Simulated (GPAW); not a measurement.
System: BaC2, space group I4/mmm, 3 atoms in the primitive cell.

```
Ba C
1.0
    -2.20352    2.20352    3.63449
     2.20352   -2.20352    3.63449
     2.20352    2.20352   -3.63449
Ba C
1 2
Cartesian
  0.0000 0.0000 0.0000
  0.0000 0.0000 3.0020
  0.0000 0.0000 4.2670
```

Level of theory: PBEsol, PAW data sets generated in the run's folder for this functional, spin-orbit coupling, no magnetisation, 9×9×9 k mesh, 800 eV cutoff, Fermi-Dirac smearing of 0.05 eV; code GPAW.

What does the calculation give for the electronic structure? The path is Γ–X–Y–Σ–Γ–Z–Σ1–N–P–Y1–Z|X–P.

The material is gapped. The gap along this path is 1.52 eV and indirect, from the valence-band top at N to the conduction-band bottom at X; the smallest direct gap is 2.22 eV, between X and P. At P the top valence band lies only 0.01 eV lower. The top valence band spans 1.0 eV and the lowest conduction band 3.2 eV. The direct gaps are 4.69 eV at N, 2.23 eV at X and 3.22 eV at Y.

Spin-orbit coupling was added after a scalar SCF, so levels and gaps hold it while energy, forces, pressure and moments don't. This program's spin-orbit splittings come out too wide for heavy elements. LDA, GGA and most meta-GGA functionals understate gaps. The cell comes from a database of computed structures, and whether it is the stable form of this composition wasn't checked. In reduced coordinates of the cell that was run, X is (0, 0, 0.5), Y is (−0.184, 0.184, 0.5), Σ is (−0.342, 0.342, 0.342), Z is (0.5, 0.5, −0.5), Σ1 is (0.342, 0.658, −0.342), N is (0, 0.5, 0), P is (0.25, 0.25, 0.25) and Y1 is (0.5, 0.5, −0.184).

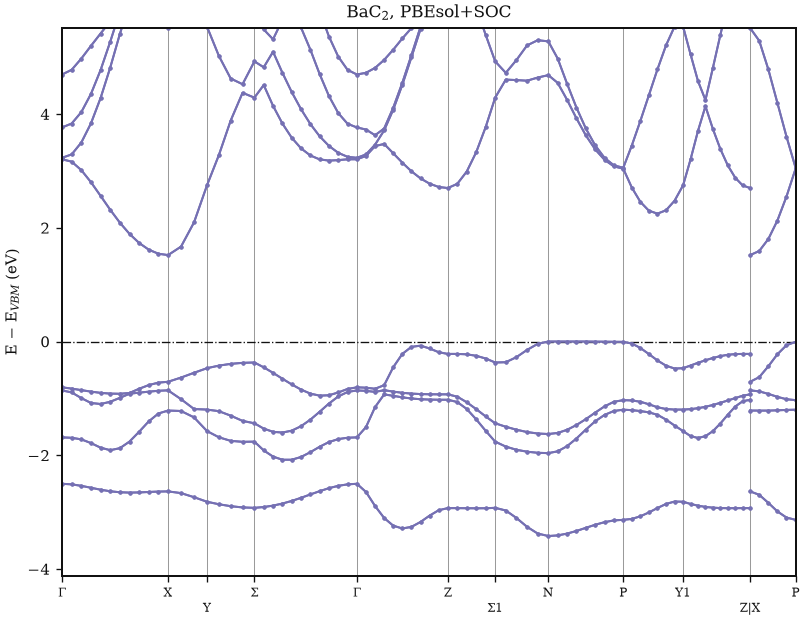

Band structure. Energies are counted from the top of the valence band.

The PBEsol band structure behind this (3 atoms in its input) took 2.8 min on one thread of Arm Neoverse V1. The host was shared with other jobs.
